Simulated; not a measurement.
Geometry relaxation of TaC (part 2 of 3)

TaC (slab, 24 atoms in the cell); DFT PBE+D3(BJ), scalar-relativistic, plane waves, PAW, no spin polarisation; cutoff 420 eV, 4×4×1 k-mesh, Gaussian smearing of 0.1 eV. The structure derives from an entry of the Crystallography Open Database. The input holds or restrains some coordinates. It belongs to a series of runs on one base structure; here: clean slab, lower planes held.

Geometry of the input (Å; fractional positions):
```
6.2855  0.0000  0.0000
-3.1428  5.4434  0.0000
0.0000  0.0000  22.4151
C  0.1667  0.3333  0.3569
C  0.1667  0.8333  0.3569
C  0.6667  0.3333  0.3569
C  0.6667  0.8333  0.3569
Ta 0.3333  0.1667  0.4141
Ta 0.3333  0.6667  0.4141
Ta 0.8333  0.1667  0.4141
Ta 0.8333  0.6667  0.4141
C  0.5000  0.5000  0.4714
C  0.5000  0.0000  0.4714
C  0.0000  0.5000  0.4714
C  0.0000  0.0000  0.4714
Ta 0.6667  0.3333  0.5286
Ta 0.6667  0.8333  0.5286
Ta 0.1667  0.3333  0.5286
Ta 0.1667  0.8333  0.5286
C  0.8333  0.6667  0.5859
C  0.8333  0.1667  0.5859
C  0.3333  0.6667  0.5859
C  0.3333  0.1667  0.5859
Ta 0.0000  0.5000  0.6431
Ta 0.0000  0.0000  0.6431
Ta 0.5000  0.5000  0.6431
Ta 0.5000  0.0000  0.6431
```

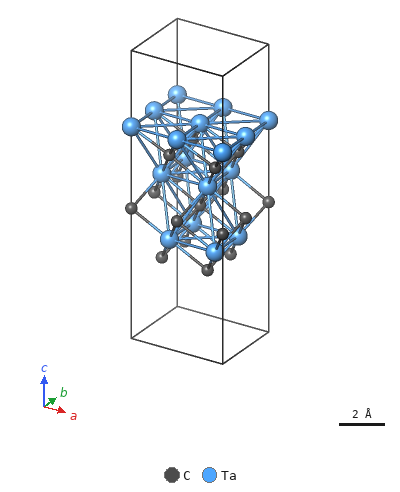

**Figure 1.** The geometry at step 5 of the log (ball-and-stick view of the cell of the calculation, with the vacuum cut short, seen slightly off an axis).

### Log, continued
```
SCF iter   1: F=—  HF=-122200.460309 eV  |F-HF|=—  |Δ(HF+E_count)|=         —  Δρ=4.34e-4  dr2=1.05e-2  ethr=1.93e-5  p=0.394 e·Å  D=9.29e-2 V/Å  ΔV_dip=-2.08 eV  dr2_dipole=3.14e-3  V_vac-E_F(+/−)=4.73/6.81 eV  ⟨swp⟩=2.0  Hψ=837  notcnv=0  defer=4
efield: sawtooth ramp at fractional position 0.9800 (handed on by an earlier solve), width 0.0400; the density the first Hamiltonian is built on has a dipole p = 0.394 e·Å; the dipole correction subtracts the counter field D = 9.29e-2 V/Å, which shifts the + side's vacuum level by -2.08 eV against the − side's; the planar-averaged density in the ramp window peaks in size at 5.7e-6 e/Å³
preconditioner: auto → LDOS  [metal: Δε(μ)=0.021 eV  Ē_g=7.077 eV  σ=0.100 eV  W_gap=0.12  n_scr=134 (ndim 8)  ℏωp=13.9 eV  f_vac=0.559  D(μ)=25.98/eV (n_scr^D=214)  β→1.0]
SCF iter   2: F=—  HF=-122200.459886 eV  |F-HF|=—  |Δ(HF+E_count)|=   4.23e-4  Δρ=1.43e-4  dr2=3.05e-4  ethr=5.15e-6  p=0.394 e·Å  D=9.30e-2 V/Å  ΔV_dip=-2.08 eV  dr2_dipole=7.82e-6  V_vac-E_F(+/−)=4.72/6.81 eV  ⟨swp⟩=1.5  Hψ=582  notcnv=0  defer=4
SCF iter   3: F=—  HF=-122200.459874 eV  |F-HF|=—  |Δ(HF+E_count)|=   1.28e-5  Δρ=7.00e-5  dr2=1.74e-4  ethr=1.50e-7  p=0.394 e·Å  D=9.30e-2 V/Å  ΔV_dip=-2.09 eV  dr2_dipole=2.33e-5  V_vac-E_F(+/−)=4.72/6.81 eV  ⟨swp⟩=3.0  Hψ=979  notcnv=0  defer=4
SCF iter   4: F=—  HF=-122200.459849 eV  |F-HF|=—  |Δ(HF+E_count)|=   2.43e-5  Δρ=2.47e-5  dr2=1.97e-5  ethr=8.52e-8  p=0.394 e·Å  D=9.31e-2 V/Å  ΔV_dip=-2.09 eV  dr2_dipole=1.30e-6  V_vac-E_F(+/−)=4.72/6.81 eV  ⟨swp⟩=2.0  Hψ=588  notcnv=0  defer=4
SCF iter   5: F=—  HF=-122200.459363 eV  |F-HF|=—  |Δ(HF+E_count)|=   4.86e-4  Δρ=1.23e-5  dr2=4.31e-6  ethr=9.68e-9  p=0.395 e·Å  D=9.31e-2 V/Å  ΔV_dip=-2.09 eV  dr2_dipole=8.69e-7  V_vac-E_F(+/−)=4.72/6.81 eV  ⟨swp⟩=2.0  Hψ=570  notcnv=0  defer=4
SCF iter   6: F=—  HF=-122200.459363 eV  |F-HF|=—  |Δ(HF+E_count)|=   3.53e-7  Δρ=4.21e-6  dr2=6.61e-7  ethr=2.11e-9  p=0.395 e·Å  D=9.31e-2 V/Å  ΔV_dip=-2.09 eV  dr2_dipole=1.12e-7  V_vac-E_F(+/−)=4.72/6.81 eV  ⟨swp⟩=2.0  Hψ=649  notcnv=0  defer=4
SCF iter   7: F=-122200.459363 eV  HF=-122200.459363 eV  |F-HF|=1.05e-8  |Δ(HF+E_count)|=   7.10e-9  Δρ=1.32e-6  dr2=3.43e-8  ethr=4.90e-11  p=0.395 e·Å  D=9.31e-2 V/Å  ΔV_dip=-2.09 eV  dr2_dipole=4.23e-9  V_vac-E_F(+/−)=4.72/6.81 eV  ⟨swp⟩=19.8  Hψ=4980  notcnv=0
SCF 5 converged in 7 iterations: F = -122200.459363 eV  dr2 = 3.43e-8
relax step   5: F+E_penalty+E_count = -122200.45936337 eV  Δ(F+E_penalty+E_count) = -2.854e-4 eV  max|allowed force component| = 1.970e-2 eV/Å  Δτ_max = 0.0058 Å  (7 SCF iters, accepted)
```

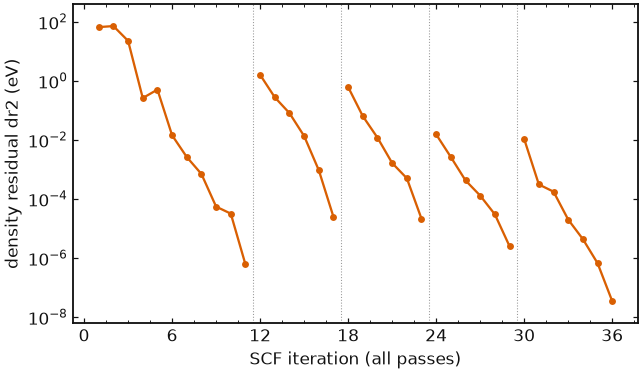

**Figure 2.** Convergence of the self-consistent field: density residual dr2 against the SCF iteration. The dotted lines part the SCF passes of the relaxation: geometry steps, rejected trials and re-solves on a re-selected basis. The 5 passes take 6 to 11 iterations each, 36 in all.

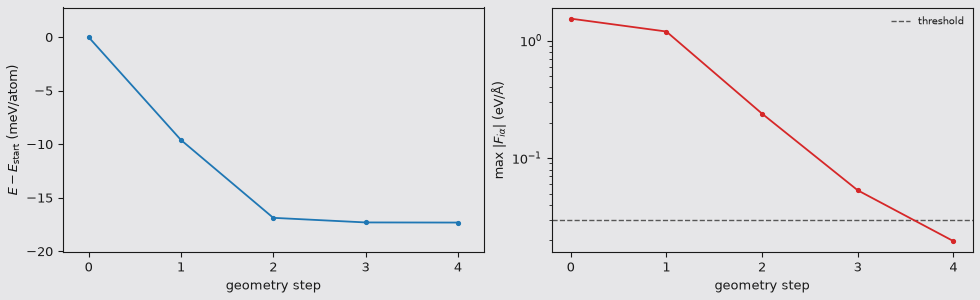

**Figure 3.** Progress of the restrained relaxation, step by step (the first geometry is step 0 here and step 1 in the log).

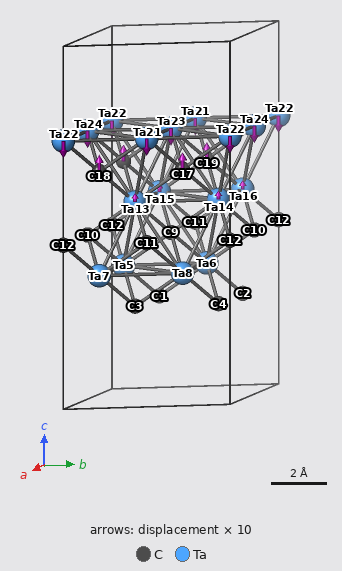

**Figure 4.** The starting structure with the displacements as pink arrows, magnified 10 times (ball-and-stick view of the cell of the calculation, with the vacuum cut short, seen slightly off an axis). The largest moves, 0.064 Å, are those of Ta21, Ta22, Ta23 and Ta24. Largest moves by element: Ta 0.064 Å, C 0.062 Å. The lattice vectors keep their values. Among the contacts that change: Ta13–Ta21 3.143 → 3.063 Å, C17–Ta21 2.222 → 2.152 Å, Ta5–Ta13 3.143 → 3.170 Å, C10–Ta13 2.222 → 2.242 Å. Among the angles that change: Ta21–C18–Ta22 90.0° → 93.8°, Ta13–C18–Ta22 180.0° → 176.7°. After 4 geometry steps the energy has fallen by 17.3 meV per atom. Largest force component left free by the constraints: 1.5 eV/Å at the start, 0.02 eV/Å at the end. (Atoms are counted from 1 in the order of the input.)

```
WARN: The output density's exchange-correlation potential varies sharply where the density is thin. Do not read a vacuum level from v_tot or v_xc, or from such a field of the output density. On a cell that repeats whose density bears no net charge and no dipole along the vacuum's axis use v_es (v_loc + v_h of the components); under efield.dipole_correction with no amplitude use v_es + v_field, which holds any external_charges[].barrier, or the levels of the report's work_function block, which leave it out; under a non-zero efield.amplitude the vacuum is tilted and has no level; on a cell that repeats and bears such a dipole with no correction it is tilted too, and efield.dipole_correction with no amplitude gives each side of its ramp a level where efield: is served; in a cell that repeats whose density bears a net charge (total_charge, or a fill off its count) it is curved and has none; of a slab under crystal.periodic whose density bears no net charge use v_es, which has a level on each side, short of where the two are joined; of another it falls or rises all the way out and has none; of a slab beside external_charges read slab_vacuum_level instead, which it has where they leave it neutral. The grid or the basis barely resolves most such structure, and the values can differ between equally converged runs; as a rule a tighter scf.convergence.dr2_threshold does not remove it. Where the density itself ripples (under the LDA too) a higher basis.ecutwfc lessens it. The files hold the spikes' plane waves up to the density's cutoff. Files: v_tot_of_output_density and the like, and their columns of v_z.tsv (output.write_potential); v_xc_of_output_density and the like, and their columns of v_comp_z.tsv (output.write_potential_components). Measured: with its Gaussian average of σ = 0.25 Å subtracted twice, the exchange-correlation potential is over 0.1 eV at 8 of the grid points where the equally averaged density (valence and model cores) is under 1e-3 e/Å³, and 0.146 eV at the most among them, at an averaged density of 2.6e-7 e/Å³. The input density's (outcome.potential() and, of a run that writes arrays, v_tot and v_xc) is over 0.1 eV, so measured, at 9 points of its own thin density, 0.106 eV at the most. See output.write_potential in the manual, Limitations
SCF converged after 7 iterations
Free energy (F): -122200.459363 eV
Harris-Foulkes:  -122200.459363 eV  (|F-HF|=1.05e-8)
Internal energy: -122200.329989 eV  (E = F + TS)
E sigma→0 (E₀):  -122200.394676 eV
Entropy (-TS):   -0.129374 eV (-5.391 meV/atom)
Fermi energy:    2.966021 eV
Dipole field:    D = 0.093184 V/Å  (p = 0.394942 e·Å, saw-weighted, corrected)
Work function:   Φ+ = 4.7221 eV   Φ− = 6.8109 eV
Levels:          The Fermi level and band energies are counted from a zero that moves with the ramp; work functions are not
--- Per-component energies (eV) ---
  E_band       = -4061.989497
  E_kinetic    = 5426.671853
  E_local      = -186795.642013  (includes V_loc(G=0)·N_el)
  E_nonlocal   = 496.067659
  E_hartree    = 90702.123062
  E_xc         = -3192.411332
  E_vxc        = -3155.188195  (∫ρ·V_xc dr)
  E_paw        = -101945.483922  (= ΣΔE_a)
  E_vpaw       = -1431.827704  (= ΣTr[D̂ρ^β])
  E_aug_tail   = 0.001903  (compensation charges beyond the density's cutoff)
  E_efield     = 0.018401  (sawtooth field / dipole correction)
  E_vefield    = -6.364023  (∫n·V_field dr)
  E_ewald      = 73116.134474
  E_disp       = -7.810074  (pairwise vdW)
  E_smearing   = -0.129374  (= −TS)
  E_closure    = -0.000000  (closes the sum)
  Σ components = -122200.459363   (vs F -122200.459363, Δ=0.00e0)
--- Forces (eV/Å), atoms counted from 1 ---
  atom   1  C      0.00000000     0.00000000     2.67387845
  atom   2  C      0.00000000     0.00000000     2.67387845
  atom   3  C      0.00000000     0.00000000     2.67387845
  atom   4  C      0.00000000     0.00000000     2.67387845
  atom   5  Ta    -0.00000000     0.00000000    -3.34571191
  atom   6  Ta    -0.00000000     0.00000000    -3.34571191
  atom   7  Ta    -0.00000000     0.00000000    -3.34571191
  atom   8  Ta    -0.00000000     0.00000000    -3.34571191
  atom   9  C      0.00000000    -0.00000000     0.70199632
  atom  10  C      0.00000000    -0.00000000     0.70199632
  atom  11  C      0.00000000    -0.00000000     0.70199632
  atom  12  C      0.00000000    -0.00000000     0.70199632
  atom  13  Ta    -0.00000000    -0.00000000    -0.01327972
  atom  14  Ta    -0.00000000    -0.00000000    -0.01327972
  atom  15  Ta    -0.00000000    -0.00000000    -0.01327972
  atom  16  Ta    -0.00000000    -0.00000000    -0.01327972
  atom  17  C     -0.00000000    -0.00000000    -0.01969631
  atom  18  C     -0.00000000    -0.00000000    -0.01969631
  atom  19  C      0.00000000    -0.00000000    -0.01969631
  atom  20  C      0.00000000    -0.00000000    -0.01969631
  atom  21  Ta     0.00000000    -0.00000000     0.00274508
  atom  22  Ta     0.00000000    -0.00000000     0.00274508
  atom  23  Ta     0.00000000    -0.00000000     0.00274508
  atom  24  Ta     0.00000000    -0.00000000     0.00274508
  max |Σ_I F_I| component: 2.72e-4 eV/Å
--- Band table (eV) ---
  k-point 0: bands = ["-65.4414", "-65.4086", "-65.4086", "-65.4086", "-65.1110", "-65.0812", "-65.0812", "-65.0812", "-64.7520", "-64.7202", "-64.7202", "-64.7202", "-32.3591", "-32.3591", "-32.3591", "-32.2583", "-32.1014", "-32.1014", "-32.1014", "-31.9062", "-31.9062", "-31.9062", "-31.8018", "-31.8018", "-31.8018", "-31.7702", "-31.7702", "-31.7321", "-31.7154", "-31.7154", "-31.7154", "-31.5973", "-31.5973", "-31.5973", "-31.4509", "-31.4509", "-31.4509", "-31.3351", "-31.3351", "-31.3135", "-31.2452", "-31.2452", "-31.2452", "-31.1981", "-31.1981", "-31.1981", "-31.0727", "-31.0727", "-10.8270", "-9.1276", "-9.0339", "-9.0339", "-9.0339", "-7.9499", "-7.9499", "-7.9499", "-6.6831", "-5.7200", "-5.7200", "-5.7200", "-4.5265", "-4.5265", "-4.5265", "-4.1046", "-2.5834", "-2.5834", "-2.5834", "-1.8229", "-1.8229", "-1.8229", "-1.6785", "-1.6785", "-1.6697", "-1.6697", "-1.6697", "-1.4011", "-1.1294", "-1.1294", "-1.1294", "-0.7658", "-0.7658", "-0.7658", "-0.1003", "-0.1003", "-0.1003", "-0.0873", "-0.0873", "1.1439", "1.1439", "1.1439", "1.2718", "2.2556", "2.2556", "2.3099", "2.6692", "2.6692", "2.6692", "2.9071", "2.9071", "2.9071", "3.0855", "3.0855", "3.0855", "3.2549", "3.2549", "3.7512", "4.1358", "4.1358", "4.1358", "4.5647", "4.5647", "5.3863", "5.4211", "5.4211", "5.4211", "5.7281", "5.7281", "5.7281", "5.8718", "5.8718", "5.9495", "5.9495", "6.2485", "6.2485", "6.2485", "6.5725"]
  k-point 1: bands = ["-65.4366", "-65.4134", "-65.4085", "-65.4085", "-65.1067", "-65.0855", "-65.0811", "-65.0811", "-64.7474", "-64.7249", "-64.7202", "-64.7202", "-32.3154", "-32.3154", "-32.2825", "-32.2337", "-32.1132", "-32.0910", "-32.0910", "-31.9609", "-31.9609", "-31.8866", "-31.8748", "-31.7905", "-31.7713", "-31.7713", "-31.7520", "-31.7103", "-31.7070", "-31.7070", "-31.7033", "-31.5613", "-31.5613", "-31.5277", "-31.4896", "-31.4896", "-31.4341", "-31.4119", "-31.3522", "-31.3022", "-31.2550", "-31.2470", "-31.2470", "-31.2408", "-31.2408", "-31.1800", "-31.1550", "-31.0913", "-10.4964", "-9.0604", "-8.9580", "-8.8715", "-8.8715", "-8.3189", "-8.0612", "-8.0612", "-6.6209", "-6.0967", "-5.8201", "-5.8201", "-4.1267", "-4.1267", "-3.8945", "-3.8795", "-2.5738", "-2.5738", "-2.5579", "-2.1547", "-1.7837", "-1.7738", "-1.7738", "-1.5629", "-1.5629", "-1.5470", "-1.5341", "-1.3245", "-1.2411", "-1.2411", "-1.1674", "-1.1674", "-1.0119", "-0.7509", "-0.4806", "-0.1396", "-0.1203", "0.0236", "0.0236", "0.9720", "1.1560", "1.4067", "1.4067", "1.6640", "2.0315", "2.0315", "2.1594", "2.3176", "2.3644", "2.7447", "2.7770", "2.7770", "2.8694", "3.0313", "3.0786", "3.0786", "3.2399", "3.8729", "4.0289", "4.4349", "4.4349", "4.8110", "4.8192", "4.9603", "4.9603", "5.0248", "5.4812", "5.4998", "5.5890", "5.5890", "5.7706", "5.9002", "5.9077", "6.0183", "6.0183", "6.0611", "6.4975", "6.5006"]
  k-point 2: bands = ["-65.4250", "-65.4250", "-65.4085", "-65.4085", "-65.0961", "-65.0961", "-65.0811", "-65.0811", "-64.7361", "-64.7361", "-64.7202", "-64.7202", "-32.2542", "-32.2542", "-32.1793", "-32.1793", "-32.0787", "-32.0787", "-32.0751", "-32.0751", "-32.0335", "-32.0335", "-31.8388", "-31.8388", "-31.7220", "-31.7220", "-31.7071", "-31.7071", "-31.7055", "-31.7055", "-31.5843", "-31.5843", "-31.5473", "-31.5473", "-31.5016", "-31.5016", "-31.3933", "-31.3933", "-31.3485", "-31.3485", "-31.3055", "-31.3055", "-31.2775", "-31.2775", "-31.2436", "-31.2436", "-31.1359", "-31.1359", "-9.6730", "-9.6730", "-8.6777", "-8.6777", "-8.6003", "-8.6003", "-8.2844", "-8.2844", "-6.4697", "-6.4697", "-5.9025", "-5.9025", "-3.5302", "-3.5302", "-3.3286", "-3.3286", "-2.6457", "-2.6457", "-2.5916", "-2.5916", "-1.9932", "-1.9932", "-1.7879", "-1.7879", "-1.5674", "-1.5674", "-1.4482", "-1.4482", "-1.3777", "-1.3777", "-1.1673", "-1.1673", "-0.9546", "-0.9546", "-0.2096", "-0.2096", "0.1149", "0.1149", "0.1545", "0.1545", "1.1724", "1.1724", "1.7886", "1.7886", "1.9653", "1.9653", "1.9750", "1.9750", "2.2107", "2.2107", "2.4523", "2.4523", "2.7824", "2.7824", "2.9231", "2.9231", "3.8455", "3.8455", "4.1502", "4.1502", "4.4063", "4.4063", "4.6814", "4.6814", "4.7834", "4.7834", "5.0333", "5.0333", "5.3467", "5.3467", "5.8063", "5.8063", "6.2436", "6.2436", "6.3812", "6.3812", "6.4174", "6.4174"]
  k-point 3: bands = ["-65.4284", "-65.4168", "-65.4168", "-65.4051", "-65.0992", "-65.0886", "-65.0886", "-65.0780", "-64.7394", "-64.7282", "-64.7282", "-64.7169", "-32.2567", "-32.2026", "-32.2026", "-32.1929", "-32.1173", "-32.1173", "-32.1032", "-32.0568", "-32.0098", "-31.9122", "-31.9122", "-31.8382", "-31.7346", "-31.7089", "-31.7089", "-31.7082", "-31.7023", "-31.6676", "-31.6676", "-31.5982", "-31.5262", "-31.5067", "-31.4539", "-31.4539", "-31.4453", "-31.4453", "-31.3911", "-31.3681", "-31.2902", "-31.2778", "-31.2620", "-31.2620", "-31.2374", "-31.1965", "-31.1965", "-31.1323", "-9.9098", "-9.0820", "-9.0820", "-8.7389", "-8.5385", "-8.5385", "-8.5314", "-8.0475", "-6.5274", "-6.2599", "-6.2599", "-5.6909", "-3.6974", "-3.4046", "-3.3120", "-3.3120", "-2.6148", "-2.5637", "-2.5031", "-2.5031", "-2.3217", "-2.0509", "-2.0509", "-1.6017", "-1.5948", "-1.5427", "-1.5427", "-1.3851", "-1.2027", "-1.1045", "-1.0893", "-1.0893", "-0.9474", "-0.8693", "-0.8693", "-0.4283", "0.0884", "0.1833", "0.1833", "0.3686", "1.2496", "1.2496", "1.6445", "1.8808", "1.9026", "1.9910", "2.1025", "2.1025", "2.1574", "2.2177", "2.2177", "2.4834", "2.8264", "2.9568", "2.9568", "2.9815", "3.3211", "3.9055", "3.9055", "4.3136", "4.4784", "4.4784", "4.4880", "4.5169", "5.1179", "5.2162", "5.2162", "5.3659", "5.5312", "5.7132", "5.7520", "5.7520", "5.8250", "6.1608", "6.1608", "6.1838", "6.4285", "6.4644"]
```

Time and hardware: a run of the PBE+D3(BJ) relaxation behind this (24 atoms in its input) took 96 s (wall time) on 4 threads of Intel Xeon at 2.7 GHz, with a peak memory of 1.7 GiB. Command: `dft run input.yaml --threads 4 --pin off --max-ram 10240MiB --backend cpu --events-out ev --progress --plain --runs-dir out`. The host was shared with other jobs. The program was a development build.
